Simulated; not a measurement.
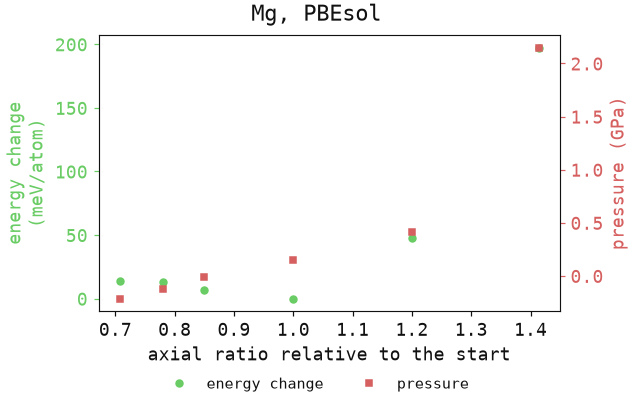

How it was computed, with an electronic-structure code: deformation of a crystal at fixed volume, lengths along the axis scaled against those across it, fractional coordinates fixed, by plane-wave density functional theory with PAW datasets, free energies less that of the undisturbed cell, pressure positive in compression; scalar-relativistic. Level: PBEsol, no spin polarisation.

wave cutoff 420 eV; k mesh 20×20×20; occupations Gaussian; smearing width 0.15 eV; k shift (0, 0, 0) (mesh steps); start as given; path tetragonal; axis direction (0, 0, 1) (Cartesian unit vector).

Starting cell:
```
CELL_PARAMETERS angstrom
0.00000 2.24426 2.24426
2.24426 0.00000 2.24426
2.24426 2.24426 0.00000
ATOMIC_POSITIONS crystal
Mg 0.00000 0.00000 0.00000
```

Caption: Energy change and pressure against relative axial ratio for Mg, space group Fm-3m (No. 225).

The energy change is 14 meV/atom at relative axial ratio 0.707 and 197 meV/atom at 1.414; the lowest computed point is at relative axial ratio 1.000 (0 meV/atom). The pressure rises from −0.214 GPa at relative axial ratio 0.707 to 2.149 GPa at 1.414, and changes sign near 0.86.

Limits of the calculation: reference crystal is not relaxed.

Timing: 6 of the runs behind this (PBEsol single point) took 4.9 to 12 s of wall time each (median 12 s), on one thread (processor not recorded). The program was a development build.
